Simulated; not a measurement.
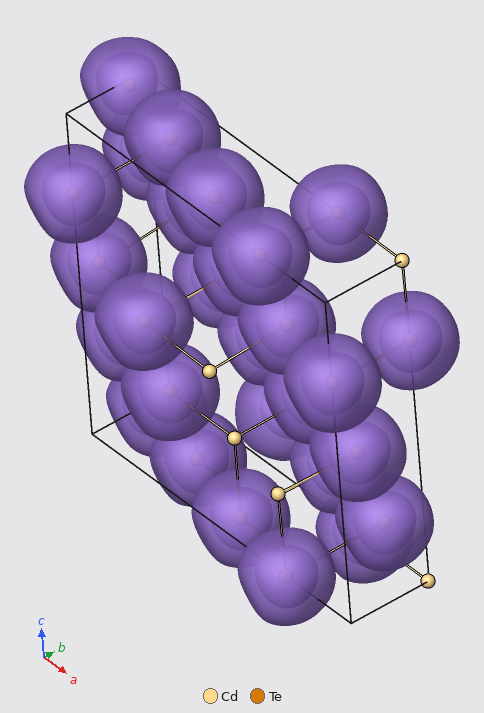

*Cd₁₅Te₁₆ (cell charge −1, with a compensating background) (cell with a defect). Isosurface of the electron localisation function at 0.55 (purple), seen slightly off an axis. Only the valence region is drawn (cores and ρ < 0.01 e/Å³ removed). Sticks mark near contacts.*

Spin-polarised.

Method: DFT PBE, scalar-relativistic, plane waves, PAW.

Core electrons are frozen (PAW), and the valence fields are smoothed inside the atomic spheres.

> Describe the localisation domains.

The surface consists of 16 regions wrapped around Te (the valence shell of each), counted in one cell of 31 atoms. Any copies at cell faces, edges or corners count once.

Values along some short contacts:
Cd–Te (2.84 Å): the ELF peaks at about 0.65 in the valence shell of Te, 1.2 Å from its nucleus, and is about 0.50 at the midpoint. Cd–Te (2.88 Å): the ELF is about 0.50 at the midpoint and 0.15 at its lowest between the atoms.

Timing: the PBE relaxation behind this (31 atoms in its input) took 6.1 min on 8 threads of Arm Neoverse V2, with a peak memory of 12 GiB. The host was shared with other jobs. The program was a development build.
